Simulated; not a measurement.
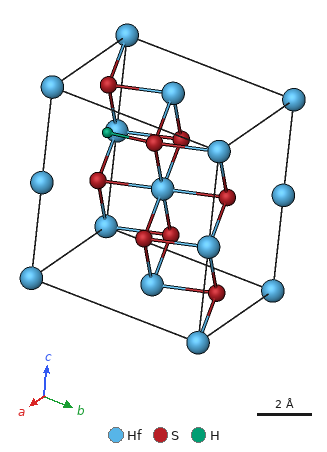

Starting structure of a defect cell of composition Hf4HS8 (cell charge −1). Style: ball-and-stick. Shown: the cell of the calculation, slightly off an axis.

Case: H interstitial, charge -1, atoms relaxed.

Theory: DFT PBE+D3(BJ), scalar-relativistic, plane waves, PAW.

Input file:
```yaml
crystal:
  lattice:
    - [3.6058628313, 0.0, -5.7703876582]
    - [3.6058628313, 0.0, 5.7703876582]
    - [-3.6058628313, -6.245537629, 0.0]
  atoms:
    - { symbol: Hf, position: [0.5, 0.5, 0.0] }
    - { symbol: Hf, position: [1.0, 0.0, 0.0] }
    - { symbol: Hf, position: [0.5, 0.5, 0.5] }
    - { symbol: Hf, position: [1.0, 0.0, 0.5] }
    - { symbol: S, position: [0.7928636758, 0.5404696575, 0.3333333333] }
    - { symbol: S, position: [0.2928636758, 0.0404696575, 0.3333333333] }
    - { symbol: S, position: [0.7928636758, 0.5404696575, 0.8333333333] }
    - { symbol: S, position: [0.2928636758, 0.0404696575, 0.8333333333] }
    - { symbol: S, position: [0.7071363242, 0.9595303425, 0.1666666667] }
    - { symbol: S, position: [0.2071363242, 0.4595303425, 0.1666666667] }
    - { symbol: S, position: [0.7071363242, 0.9595303425, 0.6666666667] }
    - { symbol: S, position: [0.2071363242, 0.4595303425, 0.6666666667] }
    - { symbol: H, position: [0.5517410792, 0.1677088207, 0.696848315] }
total_charge: -1
basis:
  ecutwfc: 420
  xc_grid: 2
kpoints:
  mp_grid: { grid: [3, 3, 3], shift: [0.0, 0.0, 0.0] }
hamiltonian:
  xc: pbe
  dispersion: d3bj
scf:
  occupations: { method: gaussian, width: 0.02 }
output:
  forces: true
  stress: false
  eigenvalues: true
  write_density: true
  write_potential: true
  elf: true
  volumetric_format: npy
relax:
  adjacent_minimum: "off"
  f_tol: 0.02
  max_steps: 60
```

Run as
```bash
dft run input.yaml --threads 4 --pin off --max-ram 10240MiB --backend cpu --events-out ev --progress --plain --runs-dir out
```

Question: Predict the outcome.

Answer: The largest move is that of H13, 0.72 Å roughly along [1 −3 −1]. By element the largest moves are H 0.72 Å, Hf 0.09 Å, S 0.09 Å. The lattice vectors keep their values. Among the contacts that change: S11–H13 2.108 → 1.371 Å, S7–H13 2.066 → 2.551 Å, Hf2–Hf3 3.606 → 3.483 Å, Hf2–S11 2.541 → 2.579 Å. New near contacts form, among them: S11–H13 (2.11 → 1.37 Å). Bond angles that change, for instance: S7–Hf2–S10 180.0° → 176.3°, S6–Hf2–S9 89.6° → 93.0°, Hf3–S12–Hf4 90.4° → 87.0°. After 7 geometry steps the energy has fallen by 1.201 eV per cell of the calculation. The largest force component goes from 1.1 to 0.0061 eV/Å.

After the run, drawn alike:

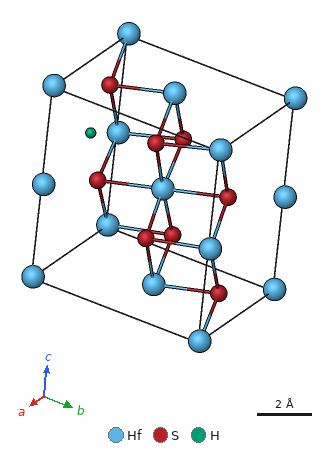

Limits of the set-up: the periodic images lie only 6.8 Å apart, so the values are limited by the cell's size; the cell is charged, on a uniform background, and energies carry no finite-size correction.

Timing: a run of the PBE+D3(BJ) relaxation behind this (13 atoms in its input) needed 58 s of wall time on 4 threads of Intel Xeon Platinum 8488C (Sapphire Rapids), with a peak memory of 1 GiB. The host was shared with other jobs. The program was a development build.
